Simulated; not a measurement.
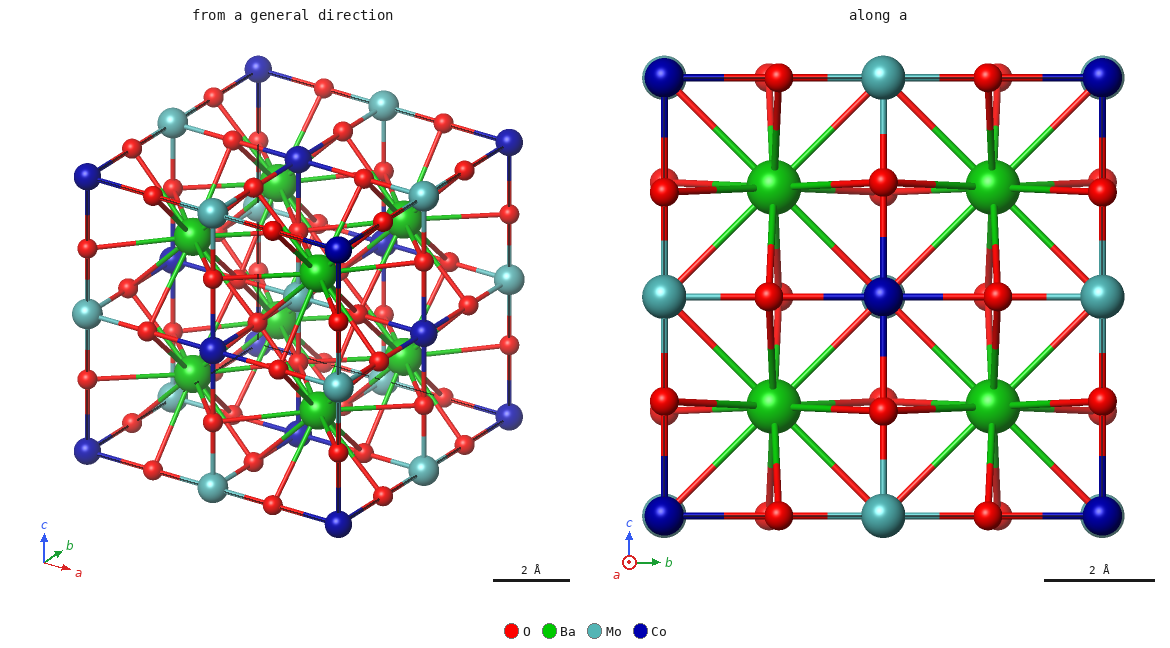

A ball-and-stick rendering, viewed from a general direction and along the a axis. One conventional unit cell is outlined, and atoms on its boundary appear in each equivalent place.

The box has a = 8.03 Å, b = 8.03 Å, c = 8.03 Å, α = 90.00°, β = 90.00°, γ = 90.00°.

Treated as bonds: Ba–O up to 3.58 Å, Co–O up to 2.50 Å, Mo–O up to 2.41 Å (cut-off distances).

The composition is Ba2CoMoO6.

Question: To which lattice type does it belong?

Answer: Face-centred cubic.

Question: Identify the space group.

Answer: Fm-3m (No. 225), with O on 24e, Ba on 8c, Mo on 4b and Co on 4a.

Question: What is the name of this structure type?

Answer: Double perovskite (elpasolite, K₂NaAlF₆ type).

The geometry is that of a structure as deposited in the Crystallography Open Database, scaled to 97.9 % of the listed volume, without relaxation. The program was used for an electronic-structure calculation on it.

At this level of theory the cell isn't at rest (force components up to 1.0 eV/Å), so its distances can differ from those at equilibrium, the more so the softer the solid.

The run behind this (10 atoms in its input) needed 96 s of wall time on one thread (processor not recorded). The program was a development build.
